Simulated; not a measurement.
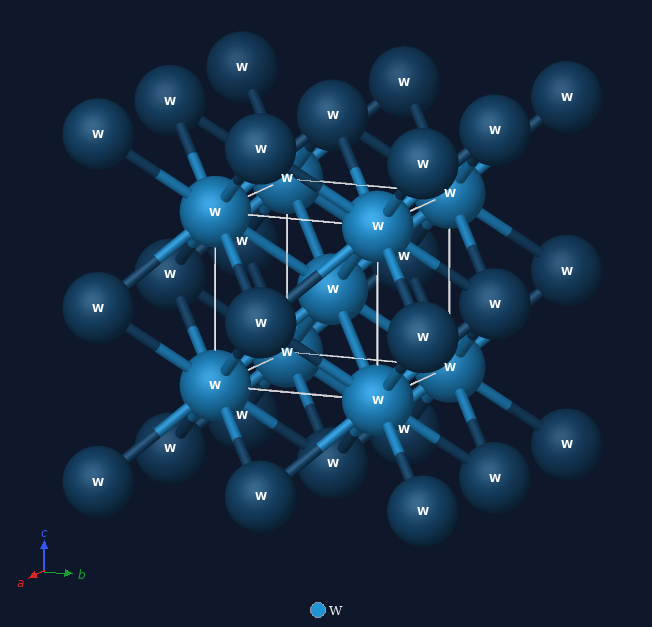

A ball-and-stick rendering, viewed slightly off an axis. Lines trace the edges of the conventional unit cell. The first bonded neighbours in the surrounding cells are also shown, in fainter colours.

W, body-centred cubic (W type), space group Im-3m (No. 229), a = 3.184 Å, b = 3.184 Å, c = 3.184 Å, α = 90.00°, β = 90.00°, γ = 90.00°. The starting point was a structure as deposited in the Crystallography Open Database. Earlier steps of the study may have refined or changed the cell and positions. An electronic-structure calculation with the program was run on it.

This one geometry was computed with an electronic-structure code (DFT, plane waves, PAW) at four levels of theory: PBE, LDA, r2SCAN and PBE with spin-orbit coupling.

Which level gives the highest pressure at this volume, and what does that say about its equilibrium volume?

Answer. Highest: PBE (0.0 GPa) and PBE with spin-orbit coupling (0.3 GPa), which points to the largest equilibrium volume. Lowest, with the smallest volume: LDA (-13.9 GPa). Levels within 0.5 GPa of each other can't be told apart.

How does the band gap change with the level of theory?

Answer. All levels give a metal.

Collect the results in a table.

Answer.
| level | cutoff (eV) | k-mesh of the run's cell | gap (eV) | pressure (GPa) |
| --- | --- | --- | --- | --- |
| PBE | 420 | 18×18×18 | metal | 0.0 |
| LDA | 420 | 18×18×18 | metal | -13.9 |
| r2SCAN | 500 | 18×18×18 | metal | -4.4 |
| PBE with spin-orbit coupling | 420 | 18×18×18 | metal | 0.3 |

Gaps are taken on the k-mesh, the band path or extra points of each run.

Wall time of the runs: PBE single point with spin-orbit coupling, 7.3 s; PBE single point, 11 s; LDA single point, 11 s; r2SCAN single point, 15 s. They ran on one thread of Intel Xeon 6975P-C (Granite Rapids). Launch command: `dft run input.yaml --threads 1 --pin off --max-ram 2560MiB --backend cpu --events-out ev --progress --plain --runs-dir out`. The times give a sense of scale, and aren't a controlled comparison. The hosts were shared, and the program was a development build.
